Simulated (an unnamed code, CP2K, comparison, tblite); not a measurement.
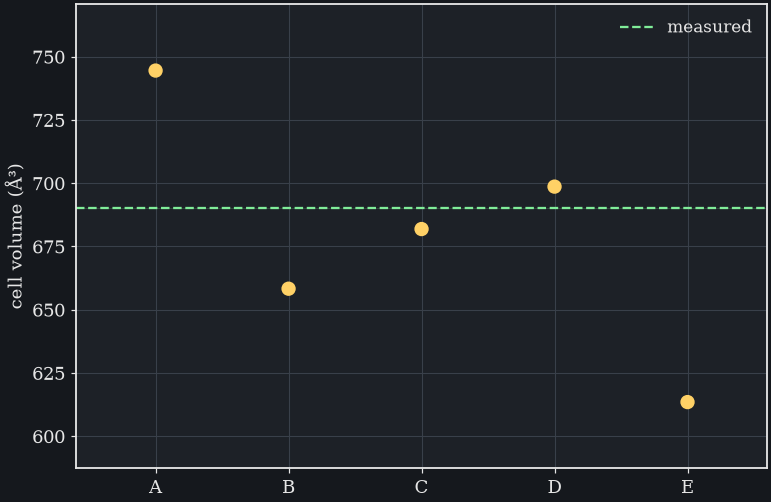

Plotted: volume of the conventional cell by several levels of theory beside the measured value for CsAuBr₃ (tetragonal distorted perovskite), space group I4/mmm (No. 139). The labels are replaced by letters. In alphabetical order the cases are: LDA; PBE; PBE+D3(BJ); PBEsol; r2SCAN.

Calculation (unnamed code): density functional and related methods for the ideal system with static nuclei, beside a published experiment.

| setting | value |
| --- | --- |
| measurement temperature | 298 K |

The measurement: single-crystal X-ray diffraction; self-flux grown crystal.

Question: Which letter stands for which level of theory?

Answer: A: PBE (744.5 Å³); B: PBEsol (658.3 Å³); C: PBE+D3(BJ) (681.9 Å³); D: r2SCAN (698.6 Å³); E: LDA (613.5 Å³).

Caveats: about the measurement and the calculation: same conventional cell with two Cs2Au2Br6 units; measured at 298 K, computed with static nuclei; runs made as convergence tests (coarser mesh, lower cutoff, thinner slab) are left out here.

Notes kept with the whole set of runs made for this paper; some concern runs or levels that aren't shown here:
- Levels with a program named in square brackets are cheap methods (force fields, semi-empirical and tight-binding models, small bases), run as shipped; force fields were fitted by their makers to measured properties of such substances, so their agreement is no prediction.
- Cells, moduli and phonons were computed without spin-orbit coupling.
- The levels marked 'coarse k mesh' or 'cutoff lowered' are unconverged on purpose, to show what the saving costs.
- A check of the database entry that serves as start cell says: differs from other determinations; not checked by hand. It is no reference to that extent; relaxed levels don't depend on it.

Timing: wall time on Arm Neoverse V1 or Arm Neoverse V2. PBE single point in the unnamed code (7 runs), 1.6 to 4.2 s each on 2 to 4 threads; PBE cell relaxation in the unnamed code (2 runs), 23 to 72 s each on 4 threads; PBEsol cell relaxation in the unnamed code, 73 s on 4 threads; r2SCAN cell relaxation in the unnamed code, 1.9 min on 4 threads. Each time covers all that its run computed. The hosts were shared, so the times are rough. The unnamed code was a development build.
